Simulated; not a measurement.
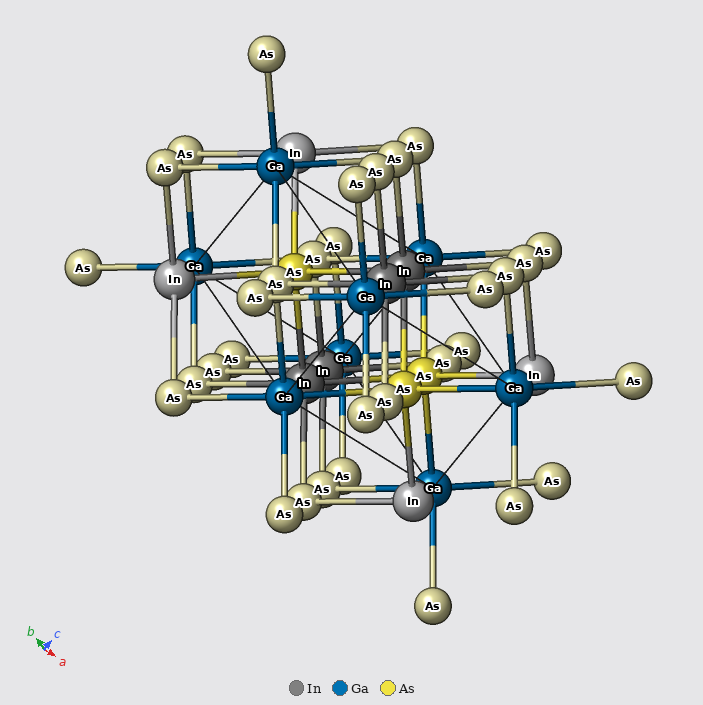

The image is a ball-and-stick drawing of a crystal, viewed slightly off an axis. The simulation cell is drawn as a box. Every bond is drawn to its end, so some atoms lie outside the box, in fainter colours.

The program read this input:
```yaml
crystal:
  lattice:
    - [-2.1316394445, 2.1316394445, 9.1019235704]
    - [2.1316394445, -2.1316394445, 9.1019235704]
    - [2.1316394445, 2.1316394445, -9.1019235704]
  atoms:
    - { symbol: In, position: [0.3371109869, 0.3371109869, 0.0] }
    - { symbol: In, position: [0.6628890131, 0.6628890131, 0.0] }
    - { symbol: Ga, position: [0.0, 0.0, 0.0] }
    - { symbol: As, position: [0.25, 0.75, 0.5] }
    - { symbol: As, position: [0.5751900458, 0.0751900458, 0.5] }
    - { symbol: As, position: [0.9248099542, 0.4248099542, 0.5] }
basis:
  ecutwfc: 420
kpoints:
  mp_grid: { grid: [12, 12, 12] }
  band_path:
    path:
      - [[0.0, 0.0, 0.0], [0.0, 0.0, 0.5], [0.25, 0.25, 0.25], [0.0, 0.5, 0.0], [0.0, 0.0, 0.0], [0.5, 0.5, -0.5], [0.26371201, 0.73628799, -0.26371201]]
      - [[-0.26371201, 0.26371201, 0.26371201], [0.0, 0.0, 0.0]]
      - [[0.0, 0.0, 0.5], [-0.02742402, 0.02742402, 0.5]]
      - [[0.5, 0.5, -0.02742402], [0.5, 0.5, -0.5]]
    npoints: 14
hamiltonian:
  xc: pbe
scf:
  occupations: { method: gaussian, width: 0.1 }
output:
  forces: true
  stress: true
  eigenvalues: true
  populations: true
  dos: { projected: true, de: 0.02, nscf_kmesh: { grid: [18, 18, 18] } }
  bader: true
```

The calculation used an electronic-structure code, DFT PBE, scalar-relativistic, plane waves, PAW, with plane waves to 420 eV, 12×12×12 k-mesh, Gaussian smearing of 0.1 eV, no spin polarisation.

### What charge does Bader's analysis assign to each element?

In +0.73 e; Ga +0.67 e; As -0.74 to -0.70 e.

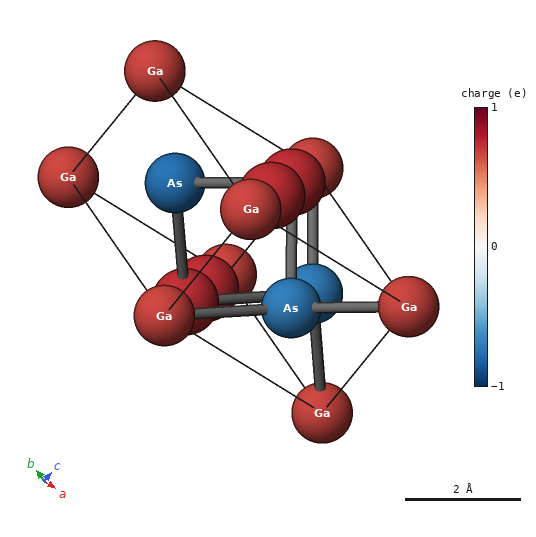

The atoms coloured by those charges.

The model was built from a structure listed in the Materials Project. Earlier steps of the study may have refined or changed the cell and positions. It was run through an electronic-structure code as a DFT input.
